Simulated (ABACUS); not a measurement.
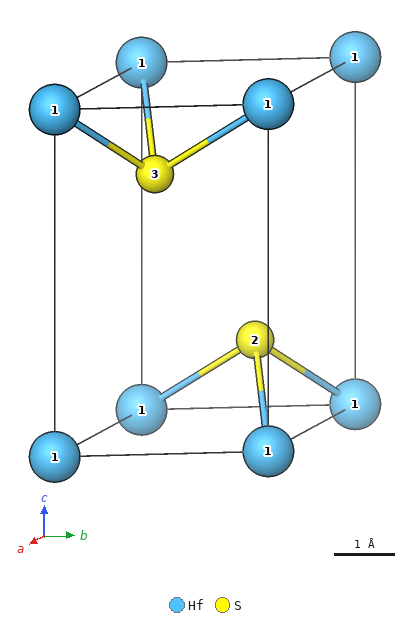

**Figure 1.** The input geometry (ball-and-stick view of the cell of the calculation, seen slightly off an axis; atoms are numbered from 1 in the order of the input). Near neighbours in the crystal (not all of them lie inside the picture): Hf has 6 S at 2.54 Å; S has 3 Hf at 2.54 Å.

## Run report: HfS2, band-structure run

- system: HfS2 (P-3m1, 3 atoms in the cell)
- method: Kohn-Sham DFT of a periodic cell, PBE, PseudoDojo NC SR 0.5 PBE standard, no spin polarisation (ABACUS 3.10.1)

The structure derives from a Materials Project entry. It belongs to a series of runs on one base structure; here: bands on the converged density.

Input file:
```
INPUT_PARAMETERS
suffix              HfS2
calculation         nscf
basis_type          lcao
pseudo_dir          ./
orbital_dir         ./
symmetry            -1
dft_functional      pbe
ecutwfc             100.0
pseudo_rcut         10
nspin               1
nbands              22
ks_solver           genelpa
smearing_method     fd
smearing_sigma      0.00367493
scf_thr             1e-07
scf_nmax            100
mixing_type         broyden
mixing_beta         0.7
init_chg            file
out_band            1
```

File STRU:
```
ATOMIC_SPECIES
Hf 178.4900 Hf.upf
S 32.0600 S.upf

NUMERICAL_ORBITAL
Hf_confined-atom_8au_4s3p3d1f.orb
S_confined-atom_7au_3s3p2d1f.orb

LATTICE_CONSTANT
1.8897261246

LATTICE_VECTORS
3.6396641800 0.0000000000 0.0000000000
-1.8198320900 3.1520416411 0.0000000000
0.0000000000 0.0000000000 6.0555624700

ATOMIC_POSITIONS
Direct

Hf
0.0
1
0.0000000000 0.0000000000 0.0000000000 1 1 1

S
0.0
2
0.3333333333 0.6666666667 0.2360479500 1 1 1
0.6666666667 0.3333333333 0.7639520500 1 1 1
```

File KPT:
```
K_POINTS
12
Line
0.00000000 0.00000000 0.00000000 10 // G
0.50000000 0.00000000 0.00000000 10 // M
0.33333333 0.33333333 0.00000000 10 // K
0.00000000 0.00000000 0.00000000 10 // G
0.00000000 0.00000000 0.50000000 10 // A
0.50000000 0.00000000 0.50000000 10 // L
0.33333333 0.33333333 0.50000000 10 // H
0.00000000 0.00000000 0.50000000 1 // A
0.50000000 0.00000000 0.50000000 10 // L
0.50000000 0.00000000 0.00000000 1 // M
0.33333333 0.33333333 0.00000000 10 // K
0.33333333 0.33333333 0.50000000 1 // H
```

Command:
```bash
OMP_NUM_THREADS=1 mpirun -np 4 abacus > log
```

Output:
```
ABACUS v3.10.1

               Atomic-orbital Based Ab-initio Computation at UStc

 ------------------------------------------------------------------------------------

 READING GENERAL INFORMATION
                           global_out_dir = OUT.HfS2/
                           global_in_card = INPUT
                               pseudo_dir = ./
                              orbital_dir = ./
                                    DSIZE = 4
                                    GSIZE = 1

 READING UNITCELL INFORMATION
                                    ntype = 2
                  lattice constant (Bohr) = 1.88973
              lattice constant (Angstrom) = 1

 READING ATOM TYPE 1
                               atom label = Hf
                      L=0, number of zeta = 4
                      L=1, number of zeta = 3
                      L=2, number of zeta = 3
                      L=3, number of zeta = 1
             number of atom for this type = 1

 READING ATOM TYPE 2
                               atom label = S
                      L=0, number of zeta = 3
                      L=1, number of zeta = 3
                      L=2, number of zeta = 2
                      L=3, number of zeta = 1
             number of atom for this type = 2

                        TOTAL ATOM NUMBER = 3
DIRECT COORDINATES
    atom                   x                   y                   z     mag                  vx                  vy                  vz
taud_Hf1            0.0000000000        0.0000000000        0.0000000000  0.0000        0.0000000000        0.0000000000        0.0000000000
taud_S1            0.3333333333        0.6666666667        0.2360479500  0.0000        0.0000000000        0.0000000000        0.0000000000
taud_S2            0.6666666667        0.3333333333        0.7639520500  0.0000        0.0000000000        0.0000000000        0.0000000000

                          Volume (Bohr^3) = 468.818
                             Volume (A^3) = 69.4716

 Lattice vectors: (Cartesian coordinate: in unit of a_0)
             +3.63966                  +0                  +0
             -1.81983            +3.15204                  +0
                   +0                  +0            +6.05556
 Reciprocal vectors: (Cartesian coordinate: in unit of 2 pi/a_0)
            +0.274751           +0.158627                  -0
                   -0           +0.317255                  -0
                   +0                  -0           +0.165137
 The esolver type has been set to : ksdft_lcao

                PAO radial cut off (Bohr) = 10

 Read in pseudopotential file is Hf.upf
                     pseudopotential type = NC
          exchange-correlation functional = PBE
                 nonlocal core correction = 1
                        valence electrons = 12
                                     lmax = 3
                           number of zeta = 4
                     number of projectors = 8
                           L of projector = 0
                           L of projector = 0
                           L of projector = 1
                           L of projector = 1
                           L of projector = 2
                           L of projector = 2
                           L of projector = 3
                           L of projector = 3
                PAO radial cut off (Bohr) = 10

 Read in pseudopotential file is S.upf
                     pseudopotential type = NC
          exchange-correlation functional = PBE
                 nonlocal core correction = 1
                        valence electrons = 6
                                     lmax = 2
                           number of zeta = 2
                     number of projectors = 6
                           L of projector = 0
                           L of projector = 0
                           L of projector = 1
                           L of projector = 1
                           L of projector = 2
                           L of projector = 2
     initial pseudo atomic orbital number = 18

 SETUP THE ELECTRONS NUMBER
            electron number of element Hf = 12
      total electron number of element Hf = 12
             electron number of element S = 6
       total electron number of element S = 12
            AUTOSET number of electrons:  = 24
                           occupied bands = 12
                                   NLOCAL = 93
                                   NBANDS = 22
                                   NBANDS = 22
                                   NLOCAL = 93

%%%%%%%%%%%%%%%%%%%%%%%%%%%%%%%%%%%%%%%%%%%%%%%%%%%%%%%%%%%%%%%%%%%%%%%%%%%%%%%%%%%%%%%%%%%%%%%%%%%%%%%%%%
 Warning: the number of valence electrons in pseudopotential > 4 for Hf: [Xe] 4f14 5d2 6s2
 Pseudopotentials with additional electrons can yield (more) accurate outcomes, but may be less efficient.
 If you're confident that your chosen pseudopotential is appropriate, you can safely ignore this warning.
%%%%%%%%%%%%%%%%%%%%%%%%%%%%%%%%%%%%%%%%%%%%%%%%%%%%%%%%%%%%%%%%%%%%%%%%%%%%%%%%%%%%%%%%%%%%%%%%%%%%%%%%%%

 SETUP THE PLANE WAVE BASIS
 energy cutoff for charge/potential (unit:Ry) = 400
            fft grid for charge/potential = [ 45, 45, 75 ]
                        fft grid division = [ 5, 5, 5 ]
        big fft grid for charge/potential = [ 9, 9, 15 ]
                                     nbxx = 324
                                     nrxx = 40500

 SETUP PLANE WAVES FOR CHARGE/POTENTIAL
                    number of plane waves = 63217
                         number of sticks = 1285

 PARALLEL PW FOR CHARGE/POTENTIAL
     PROC   COLUMNS(POT)             PW
        1            321          15803
        2            322          15812
        3            321          15801
        4            321          15801
 --------------- sum -------------------
        4           1285          63217
                            number of |g| = 2664
                                  max |g| = 36.1756
                                  min |g| = 0.100651

----------- Double Check Mixing Parameters Begin ------------
mixing_type: broyden
mixing_beta: 0.7
mixing_gg0: 1
mixing_gg0_min: 0.1
mixing_ndim: 8
----------- Double Check Mixing Parameters End ------------

 SETUP K-POINTS
                                    nspin = 1
                                   nkstot = 93
K-POINTS DIRECT COORDINATES
 KPOINTS    DIRECT_X    DIRECT_Y    DIRECT_Z  WEIGHT
       1  0.00000000  0.00000000  0.00000000  1.0000
       2  0.05000000  0.00000000  0.00000000  1.0000
       3  0.10000000  0.00000000  0.00000000  1.0000
       4  0.15000000  0.00000000  0.00000000  1.0000
       5  0.20000000  0.00000000  0.00000000  1.0000
       6  0.25000000  0.00000000  0.00000000  1.0000
       7  0.30000000  0.00000000  0.00000000  1.0000
       8  0.35000000  0.00000000  0.00000000  1.0000
       9  0.40000000  0.00000000  0.00000000  1.0000
      10  0.45000000  0.00000000  0.00000000  1.0000
      11  0.50000000  0.00000000  0.00000000  1.0000
      12  0.48333333  0.03333333  0.00000000  1.0000
      13  0.46666667  0.06666667  0.00000000  1.0000
      14  0.45000000  0.10000000  0.00000000  1.0000
      15  0.43333333  0.13333333  0.00000000  1.0000
      16  0.41666666  0.16666666  0.00000000  1.0000
      17  0.40000000  0.20000000  0.00000000  1.0000
      18  0.38333333  0.23333333  0.00000000  1.0000
      19  0.36666666  0.26666666  0.00000000  1.0000
      20  0.35000000  0.30000000  0.00000000  1.0000
      21  0.33333333  0.33333333  0.00000000  1.0000
      22  0.30000000  0.30000000  0.00000000  1.0000
      23  0.26666666  0.26666666  0.00000000  1.0000
      24  0.23333333  0.23333333  0.00000000  1.0000
      25  0.20000000  0.20000000  0.00000000  1.0000
      26  0.16666666  0.16666666  0.00000000  1.0000
      27  0.13333333  0.13333333  0.00000000  1.0000
      28  0.10000000  0.10000000  0.00000000  1.0000
      29  0.06666667  0.06666667  0.00000000  1.0000
      30  0.03333333  0.03333333  0.00000000  1.0000
[... 63 further k points ...]

           k-point number in this process = 93
       minimum distributed K point number = 93

[... K-POINTS CARTESIAN COORDINATES: 93 rows ...]

[... K-POINTS DIRECT COORDINATES: 93 rows ...]

 SETUP PLANE WAVES FOR WAVE FUNCTIONS
     energy cutoff for wavefunc (unit:Ry) = 100
              fft grid for wave functions = [ 45, 45, 75 ]
                    number of plane waves = 9645
                         number of sticks = 367

 PARALLEL PW FOR WAVE FUNCTIONS
     PROC   COLUMNS(POT)             PW
        1             92           2412
        2             92           2412
        3             92           2412
        4             91           2409
 --------------- sum -------------------
        4            367           9645

 SET NONLOCAL PSEUDOPOTENTIAL PROJECTORS
 SET NONLOCAL PSEUDOPOTENTIAL PROJECTORS
 max number of nonlocal projetors among all species is 8

 -------------------------------------------
 NONSELF-CONSISTENT
 -------------------------------------------

 SETUP SEARCHING RADIUS FOR PROGRAM TO SEARCH ADJACENT ATOMS
                  longest orb rcut (Bohr) = 8
   longest nonlocal projector rcut (Bohr) = 2.46
                     search radius (Bohr) = 20.9
              searching radius is (Bohr)) = 20.9
         searching radius unit is (Bohr)) = 1.89
                         PeriodicBoundary = 1
                        Radius(unit:lat0) = 11.1
                                   glayer = [ 5, 5, 3 ]
                             glayer_minus = [ 4, 4, 2 ]

Find the coordinate range of the input atom(unit:lat0).
                                  min_tau = [ -21.8, -12.6, -12.1 ]
                                  max_tau = [ 23.7, 14.7, 16.7 ]
                                BoxNumber = [ 9, 9, 5 ]

 SETUP EXTENDED REAL SPACE GRID FOR GRID INTEGRATION
                          real space grid = [ 45, 45, 75 ]
                 big cell numbers in grid = [ 9, 9, 15 ]
             meshcell numbers in big cell = [ 5, 5, 5 ]
                        extended fft grid = [ 13, 13, 11 ]
                dimension of extened grid = [ 36, 36, 38 ]
                            UnitCellTotal = 75
              Atom number in sub-FFT-grid = 3
    Local orbitals number in sub-FFT-grid = 93
                                ParaV.nnr = 70377
                                 init_chg = file
 try to read charge from file
 Read in the charge density: OUT.HfS2//HfS2-CHARGE-DENSITY.restart

 LCAO ALGORITHM --------------- ION=   1  ELEC=   1--------------------------------
[... levels at 93 k points of this process ...]

 Density error is 0.00000000000
----------------------------------------------------------
     Energy           Rydberg                 eV
----------------------------------------------------------
 E_KohnSham     -157.1404162288      -2138.0050468030
 E_KS(sigma->0) -157.1404161661      -2138.0050459506
 E_Harris       -157.1404162288      -2138.0050468030
 E_band         -16.3212083306       -222.0614315415
 E_one_elec     -59.9291063318       -815.3773221606
 E_Hartree      37.0191811093        503.6717983798
 E_xc           -41.1137504064       -559.3812716765
 E_Ewald        -93.1167404745       -1266.9182496408
 E_entropy(-TS) -0.0000001253        -0.0000017049
 E_descf        0.0000000000         0.0000000000
 E_exx          0.0000000000         0.0000000000
 E_Fermi        0.5387434001         7.3299800016
----------------------------------------------------------

 charge density convergence is achieved
 final etot is -2138.0050468 eV
 EFERMI = 7.3299800016 eV

 STATE ENERGY(eV) AND OCCUPATIONS    NSPIN == 1
 1/93 kpoint (Cartesian) = 0.0000 0.0000 0.0000 (1972 pws)
       1       -55.3154      0.0215054
       2       -23.9570      0.0215054
       3       -23.8460      0.0215054
       4       -23.8460      0.0215054
       5       -6.27266      0.0215054
       6       -4.61855      0.0215054
       7        2.18434      0.0215054
       8        3.96657      0.0215054
       9        3.96657      0.0215054
      10        6.66388      0.0215053
      11        6.68027      0.0215053
      12        6.68027      0.0215053
      13        8.74858    1.02496e-14
      14        8.74858    1.02496e-14
      15        9.43049    1.22381e-20
      16        12.2927    1.68757e-45
      17        12.3047    1.32664e-45
      18        12.3047    1.32664e-45
      19        12.6248    2.19744e-48
      20        16.3171    1.86847e-80
      21        16.3171    1.86847e-80
      22        18.4932        0.00000

 2/93 kpoint (Cartesian) = 0.013738 0.0079314 0.0000 (1962 pws)
       1       -55.3153      0.0215054
       2       -23.9561      0.0215054
       3       -23.8507      0.0215054
       4       -23.8471      0.0215054
       5       -6.24328      0.0215054
       6       -4.62359      0.0215054
       7        2.21952      0.0215054
       8        3.92633      0.0215054
       9        3.98278      0.0215054
      10        6.47317      0.0215054
      11        6.59972      0.0215054
      12        6.68528      0.0215053
      13        8.77914    5.56324e-15
      14        8.84610    1.45771e-15
      15        9.47417    5.10913e-21
      16        12.0797    1.19324e-43
      17        12.2917    1.72056e-45
      18        12.4220    1.26941e-46
      19        12.9621    2.58742e-51
      20        16.2685    4.93357e-80
      21        16.4192    2.42587e-81
      22        18.3565        0.00000

 3/93 kpoint (Cartesian) = 0.027475 0.015863 0.0000 (1963 pws)
       1       -55.3148      0.0215054
       2       -23.9534      0.0215054
       3       -23.8644      0.0215054
       4       -23.8501      0.0215054
       5       -6.15696      0.0215054
       6       -4.63801      0.0215054
       7        2.32306      0.0215054
       8        3.82312      0.0215054
       9        4.02877      0.0215054
      10        5.97036      0.0215054
      11        6.40186      0.0215054
      12        6.72037      0.0215053
      13        8.78063    5.39991e-15
      14        9.09146    1.07781e-17
      15        9.61149    3.27786e-22
      16        11.8703    7.86671e-42
      17        12.2677    2.78100e-45
      18        12.7817    9.54007e-50
      19        13.5074    4.74620e-56
      20        16.1573    4.56230e-79
      21        16.7101    7.20788e-84
      22        17.9121        0.00000

 4/93 kpoint (Cartesian) = 0.041213 0.023794 0.0000 (1957 pws)
       1       -55.3141      0.0215054
       2       -23.9494      0.0215054
       3       -23.8856      0.0215054
       4       -23.8549      0.0215054
       5       -6.01937      0.0215054
       6       -4.66000      0.0215054
       7        2.48787      0.0215054
       8        3.69540      0.0215054
       9        4.09663      0.0215054
      10        5.34414      0.0215054
      11        6.16120      0.0215054
      12        6.70435      0.0215053
      13        8.69999    2.70885e-14
      14        9.40127    2.19576e-20
      15        9.81103    6.05875e-24
      16        11.8121    2.52053e-41
      17        12.2672    2.80657e-45
      18        13.2992    3.04966e-54
      19        14.0903    4.10238e-61
      20        16.0692    2.65596e-78
      21        17.1495    1.09905e-87
      22        17.2414    1.74998e-88

 5/93 kpoint (Cartesian) = 0.054950 0.031725 0.0000 (1963 pws)
       1       -55.3133      0.0215054
       2       -23.9443      0.0215054
       3       -23.9121      0.0215054
       4       -23.8609      0.0215054
       5       -5.84023      0.0215054
       6       -4.68656      0.0215054
       7        2.69590      0.0215054
       8        3.58069      0.0215054
       9        4.17342      0.0215054
      10        4.70322      0.0215054
      11        5.92992      0.0215054
      12        6.58398      0.0215054
      13        8.57125    3.55645e-13
      14        9.71387    4.22988e-23
      15        10.0374    6.55518e-26
      16        11.9291    2.42878e-42
      17        12.3236    9.08416e-46
      18        13.8734    3.14401e-59
      19        14.5309    6.11363e-65
      20        16.1201    9.60890e-79
      21        16.5601    1.44770e-82
      22        17.6625        0.00000

 6/93 kpoint (Cartesian) = 0.068688 0.039657 0.0000 (1953 pws)
       1       -55.3123      0.0215054
       2       -23.9436      0.0215054
       3       -23.9364      0.0215054
       4       -23.8676      0.0215054
       5       -5.63419      0.0215054
       6       -4.71287      0.0215054
       7        2.88904      0.0215054
       8        3.51591      0.0215054
       9        4.13707      0.0215054
      10        4.24264      0.0215054
      11        5.73874      0.0215054
      12        6.34977      0.0215054
      13        8.42984    6.01602e-12
      14        9.99649    1.48443e-25
      15        10.2784    5.27874e-28
      16        12.1953    1.18221e-44
      17        12.4509    7.13059e-47
      18        14.2683    1.16605e-62
      19        14.7190    1.41958e-66
      20        15.8679    1.49014e-76
      21        16.6087    5.47504e-83
      22        17.9703        0.00000

[... levels at 87 further k points ...]

 --------------------------------------------
 !FINAL_ETOT_IS -2138.005046803047 eV
 --------------------------------------------

 Output bands in file: OUT.HfS2/BANDS_1.dat
```

Standard output:
```
ABACUS v3.10.1

               Atomic-orbital Based Ab-initio Computation at UStc

%%%%%%%%%%%%%%%%%%%%%%%%%%%%%%%%%%%%%%%%%%%%%%%%%%%%%%%%%%%%%%%%%%%%%%%%%%%%%%%%%%%%%%%%%%%%%%%%%%%%%%%%%
 Warning: the number of valence electrons in pseudopotential > 4 for Hf: [Xe] 4f14 5d2 6s2
 Pseudopotentials with additional electrons can yield (more) accurate outcomes, but may be less efficient.
 If you're confident that your chosen pseudopotential is appropriate, you can safely ignore this warning.
%%%%%%%%%%%%%%%%%%%%%%%%%%%%%%%%%%%%%%%%%%%%%%%%%%%%%%%%%%%%%%%%%%%%%%%%%%%%%%%%%%%%%%%%%%%%%%%%%%%%%%%%%

 UNIFORM GRID DIM        : 45 * 45 * 75
 UNIFORM GRID DIM(BIG)   : 9 * 9 * 15
 ---------------------------------------------------------
 ---------------------------------------------------------
 SPIN    KPOINTS         PROCESSORS  THREADS     NBASE
 1       93              4           4           93
 ---------------------------------------------------------
 Use Systematically Improvable Atomic bases
 ---------------------------------------------------------
 ELEMENT ORBITALS        NBASE       NATOM       XC
 Hf      4s3p3d1f-8au    35          1
 S       3s3p2d1f-7au    29          2
 ---------------------------------------------------------
 Initial plane wave basis and FFT box
 ---------------------------------------------------------
 -------------------------------------------
 NONSELF-CONSISTENT :
 -------------------------------------------
 START CHARGE      : file
 ITER       ETOT/eV          EDIFF/eV         DRHO     TIME/s
 GE1     -2.13800505e+03   0.00000000e+00   0.0000e+00   0.86
```

Key numbers:

| quantity | value |
| --- | --- |
| outcome | converged |
| space group (tolerance 0.01 Å) | P-3m1 (164) |
| electrons treated | 24 |
| Fermi energy of the self-consistent step | 7.325 eV |
| gap on the band path | 1.18 eV |
| hardware | 4 threads of Intel Xeon (Sapphire Rapids), 16 GiB of memory available, shared host |
| wall time | 1.6 s (CPU time 6.1 s) |
| peak memory | 0.56 GiB |

Remarks:

Points of doubt noted for this run: home made orbitals. Spin–orbit coupling is left out, which matters for Hf.
